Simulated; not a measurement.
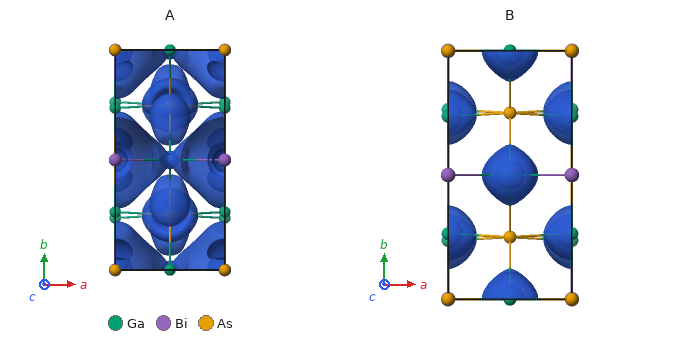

Ga$_{4}$BiAs$_{3}$: densities of the states in two energy windows, as isosurfaces (each at a level of its own) in the conventional cell.

Space group Amm2; the calculation finds a residual pressure of about −3 GPa at this fixed cell. No gap opens at this level; semilocal functionals can close small gaps. Spin-orbit coupling, left out here, splits and shifts the levels of such heavy elements, by tenths of an eV up to several eV. The cell comes from a database of computed structures, not from a measurement.

Theory: DFT PBEsol, scalar-relativistic, plane waves, PAW.

The plotted fields are those of the smooth pseudo-waves, so they aren't physical inside the PAW spheres.

The windows, about the Fermi level, are −7.0 to −4.6 eV and −1.2 to 0.0 eV. Which panel shows which?

Panel A: −1.2 to 0.0 eV, the filled states just under the Fermi level, mainly Bi 6p (35 %), As 4p (35 %) and Ga 4p (25 %).
Panel B: −7.0 to −4.6 eV, the lower third of the occupied valence band, mainly Ga 4s (45 %), As 4p (30 %) and Bi 6p (10 %).
The characters are Löwdin shares on a minimal set of atomic orbitals.

Of two timed runs behind this (inputs of 8 atoms), the shorter took 94 s of wall time and the longer 3.1 min, on 2 threads of Arm Neoverse N1. Launch command: `dft run input.yaml --threads 2 --pin off --max-ram 4096MiB --backend cpu --events-out ev --progress --plain --runs-dir out`. The hosts were shared with other jobs. The program was a development build.
